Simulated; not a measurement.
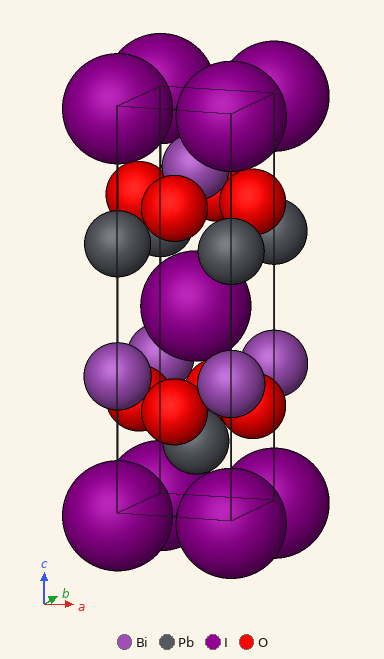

A space-filling rendering, viewed slightly off an axis. Thin lines show the conventional unit cell, with boundary atoms drawn in all their periodic places.

BiPbIO$_{2}$, space group I4mm (No. 107), a = 4.017 Å, b = 4.017 Å, c = 13.682 Å, α = 90.00°, β = 90.00°, γ = 90.00°. The initial geometry was a structure listed in the Materials Project. Earlier steps of the study may have refined or changed the cell and positions. It was run through an electronic-structure code as a DFT input.

This one geometry was computed with an electronic-structure code (DFT, plane waves, PAW) at six levels of theory: PBE with spin-orbit coupling, PBE0, HSE06, LDA, dielectric-dependent PBE0 (fraction 1/eps_inf of PBE) and LC-wPBE.

Question: Which level gives the highest pressure at this volume, and what does that say about its equilibrium volume?

Answer: Highest: PBE with spin-orbit coupling (3.6 GPa), which points to the largest equilibrium volume. Lowest, with the smallest volume: LDA (-2.6 GPa). Levels within 0.5 GPa of each other can't be told apart.

Question: How does the band gap change with the level of theory?

Answer: PBE with spin-orbit coupling: a gap of 1.35 eV, indirect; LDA: a gap of 1.69 eV, indirect; dielectric-dependent PBE0 (fraction 1/eps_inf of PBE): a gap of 2.56 eV, indirect; HSE06: a gap of 2.57 eV, indirect; PBE0: a gap of 3.23 eV, indirect; LC-wPBE: a gap of 7.00 eV, indirect.

Question: Collect the results in a table.

Answer:
| level | cutoff (eV) | k-mesh of the run's cell | gap (eV) | pressure (GPa) |
| --- | --- | --- | --- | --- |
| PBE with spin-orbit coupling | 420 | 10×10×10 | 1.35 | 3.6 |
| PBE0 | 420 | 6×6×6 | 3.23 | 0.4 |
| HSE06 | 420 | 6×6×6 | 2.57 | 0.5 |
| LDA | 420 | 10×10×10 | 1.69 | -2.6 |
| dielectric-dependent PBE0 (fraction 1/eps_inf of PBE) | 420 | 6×6×6 | 2.56 | 1.8 |
| LC-wPBE | 420 | 6×6×6 | 7.00 | -1.5 |

Gaps are taken on the k-mesh or band path of each run.

Time and hardware: 6 timed runs behind this (inputs of 5 atoms) needed 16 s to 4.2 min of wall time each (median 2.5 min), on 2 threads of AMD EPYC 7R13 (Zen 3), plus one NVIDIA H100 GPU for 5 of the runs. Of these: LDA single point, 16 s on 2 threads; HSE06 single point, 2.5 min on one NVIDIA H100 GPU, with 2 threads; PBE0 single point, 2.6 min on one NVIDIA H100 GPU, with 2 threads; LC-wPBE single point, 2.6 min on one NVIDIA H100 GPU, with 2 threads. The times give a sense of scale, and aren't a controlled comparison. The hosts were shared with other jobs. The program was a development build.
